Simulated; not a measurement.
CsSnI3: several calculations on one system

### Relaxation

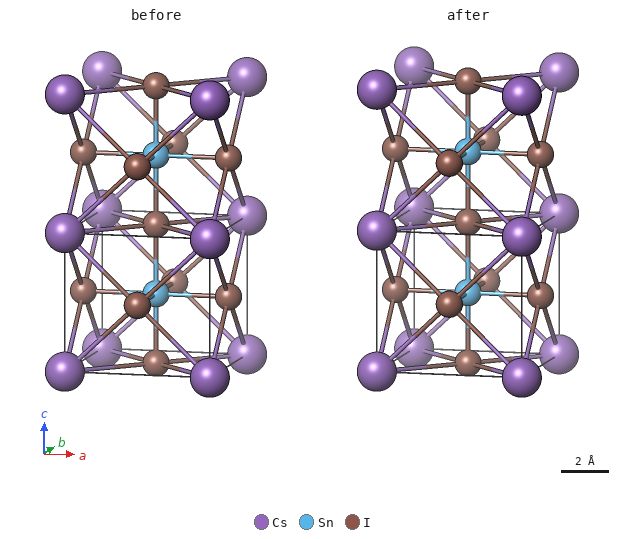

The structure of solid CsSnI$_{3}$ (set up in P4/mmm) before (left) and after (right) a relaxation, at one scale.

Style: ball-and-stick. Shown: the cell of the calculation, repeated 1 × 1 × 2 with one cell outlined, slightly off an axis.

Case: biaxial strain in the a-b plane of +4.0 %; c and atoms relaxed.

Computed with an electronic-structure code, DFT PBEsol, scalar-relativistic, plane waves, PAW. Set-up: plane-wave cutoff 420 eV; k-point mesh 6 × 6 × 6; occupations gaussian; smearing width 0.01 eV; no spin polarisation; cell relaxed at fixed a, b, gamma; force threshold 0.008 eV/Å; at most 40 steps.

Q: Summarise the run.

A: Over 3 accepted moves (4 points after the start) the energy falls by 10.1 meV per cell of the calculation. All forces vanish by symmetry, so only the cell relaxes. The pressure goes from −0.69 to −0.99 GPa. At 1 point the geometry stayed and the basis and grid were re-selected for the new cell (energy shift of 0.4 meV per cell of the calculation at most each time). No atom moves by more than 0.005 Å relative to the cell. Cell: a = b unchanged at 6.379 Å, c 5.987 → 6.088 Å (+1.7 %). Volume +1.7 %. Near-neighbour distances that change, for instance: I–Sn 2.993 → 3.044 Å, Cs–I 4.374 → 4.409 Å. The space group stays P4/mmm (No. 123).

### Relaxation

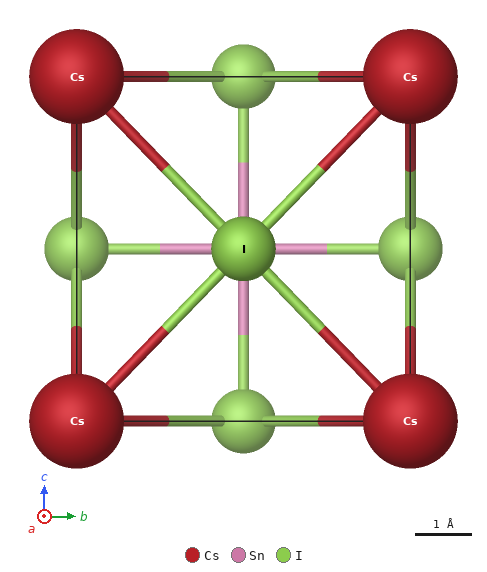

Starting structure of solid CsSnI3 (set up in P4/mmm). The picture is a ball-and-stick view of the cell of the calculation, seen along the a axis.

Case: biaxial strain in the a-b plane of -2.0 %; c and atoms relaxed.

The calculation used DFT PBEsol, scalar-relativistic, plane waves, PAW.

The input:
```yaml
crystal:
  lattice:
    - [6.0113899559, 0.0, 0.0]
    - [0.0, 6.0113899559, 0.0]
    - [0.0, 0.0, 6.2076802401]
  atoms:
    - { symbol: Cs, position: [0.0, 0.0, 0.0] }
    - { symbol: Sn, position: [0.5, 0.5, 0.5] }
    - { symbol: I, position: [0.0, 0.5, 0.5] }
    - { symbol: I, position: [0.5, 0.0, 0.5] }
    - { symbol: I, position: [0.5, 0.5, 0.0] }
basis:
  ecutwfc: 420
kpoints:
  mp_grid: { grid: [6, 6, 6] }
hamiltonian:
  xc: pbesol
scf:
  occupations: { method: gaussian, width: 0.01 }
output:
  forces: true
  stress: true
  eigenvalues: true
relax:
  adjacent_minimum: "off"
  f_tol: 0.008
  max_steps: 40
  cell: { stress_tol: 0.015, fix: [a, b, gamma] }
```

Launched with:
```bash
dft run input.yaml --threads 1 --pin off --max-ram 2560MiB --backend cpu --events-out ev --progress --plain --runs-dir out
```

Q: Predict the outcome.

A: No atom moves by more than 0.005 Å relative to the cell. The drawn cell changes as follows: a = b unchanged at 6.011 Å, c 6.208 → 6.163 Å (−0.7 %); the volume changes by −0.7 %. Near-neighbour distances that change, for instance: Sn2–I5 3.104 → 3.082 Å, Cs1–I3 4.321 → 4.305 Å. The space group stays P4/mmm (No. 123). Over 2 accepted moves (3 points after the start) the energy falls by 0.3 meV per atom. All forces vanish by symmetry, so only the cell relaxes. Pressure: 0.60 GPa at the start and 0.73 GPa at the end. At 1 point the geometry stayed and the basis and grid were re-selected for the new cell (energy shift of less than 0.05 meV per atom at most each time).

### A change

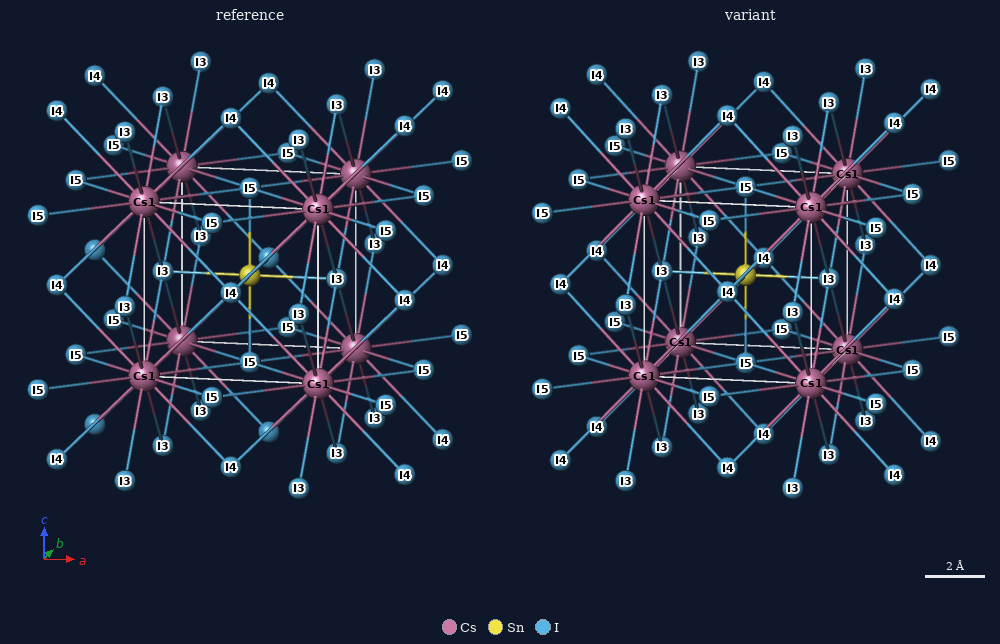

Left: crystalline CsSnI₃ (set up in Pm-3m). Right: the same structure after one change, at the same scale. The picture is a ball-and-stick view of the cell of the calculation, seen slightly off an axis.

All numbers below come from DFT PBEsol, scalar-relativistic, plane waves, PAW. (plane-wave cutoff 420 eV; k-point mesh 6 × 6 × 6; occupations gaussian; smearing width 0.01 eV; no spin polarisation)

Q: What was changed?

A: Biaxial strain in the a–b plane, −4.0 %, is applied. The c axis and the atoms are relaxed.

Q: What does the change do?

A: The drawn cell changes as follows: a = b 6.134 → 5.889 Å (−4.0 %), c 6.134 → 6.193 Å (+1.0 %); the volume changes by −6.9 %. No atom moves by more than 0.005 Å relative to the cell. Some distances before and after: Cs–I 4.337 → 4.164 to 4.273 Å, I–Sn 3.067 → 2.944 to 3.097 Å. The space group (tolerance 0.01 Å) goes from Pm-3m (No. 221) to P4/mmm (No. 123). It costs 25.9 meV per atom. Pressure: 0.0 GPa before, 1.7 GPa after. The principal stresses (compression positive) are 0.0 GPa along c and 2.5 GPa across it.

Wall times with 5 atoms in the input, where recorded: PBEsol single point, 8.6 s on one thread of Intel Xeon Platinum 8488C (Sapphire Rapids); PBEsol cell relaxation (3 runs), 1.7 to 2.2 min each on one thread of Arm Neoverse V2. The times give a sense of scale, and aren't a controlled comparison. The hosts were shared, and the program was a development build.
